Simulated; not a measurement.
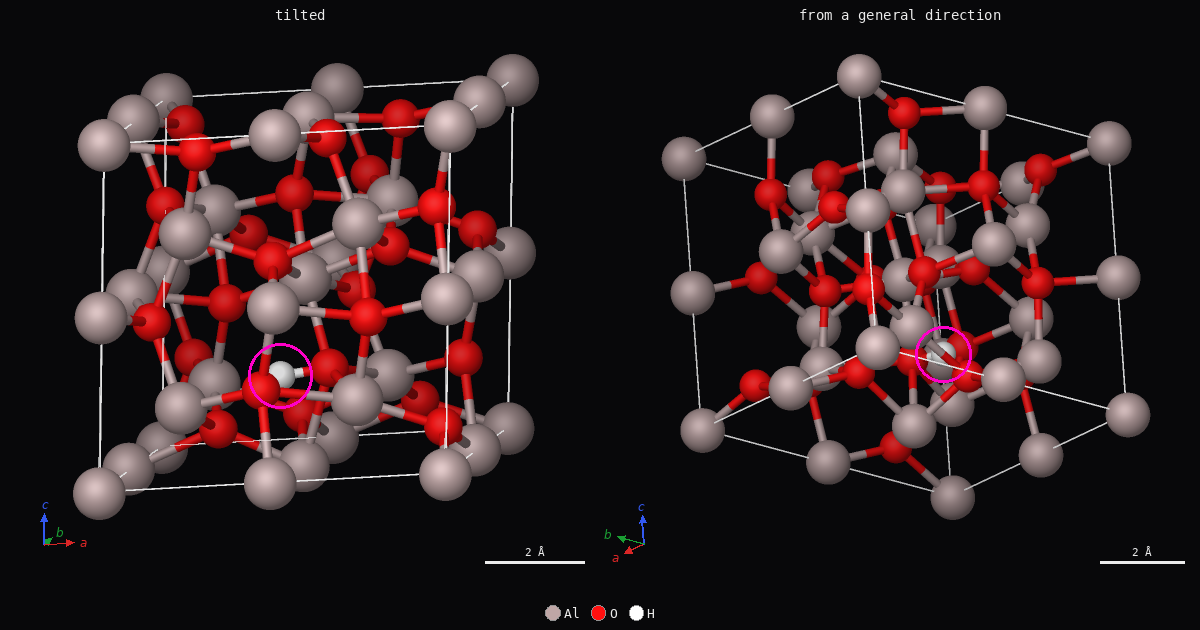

The crystal in a ball-and-stick representation, seen slightly off an axis and from a general direction. One supercell is outlined, and atoms on its boundary appear in each equivalent place. The host is Al2O3, in a cell of 40 sites, and the cell carries a charge of +1. A ring marks the defect's site.

> What imperfection does the supercell contain?

An interstitial hydrogen atom. It is bonded to one O at about 1.0 Å. Some metal-metal contacts may not be counted.

The atoms were relaxed in the host's cell with the program, DFT PBE, scalar-relativistic, plane waves, PAW.

The PBE relaxation behind this (41 atoms in its input) took 59 s on 8 threads of Arm Neoverse V2, with a peak memory of 1.2 GiB. The machine was shared with other jobs. The program was a development build.
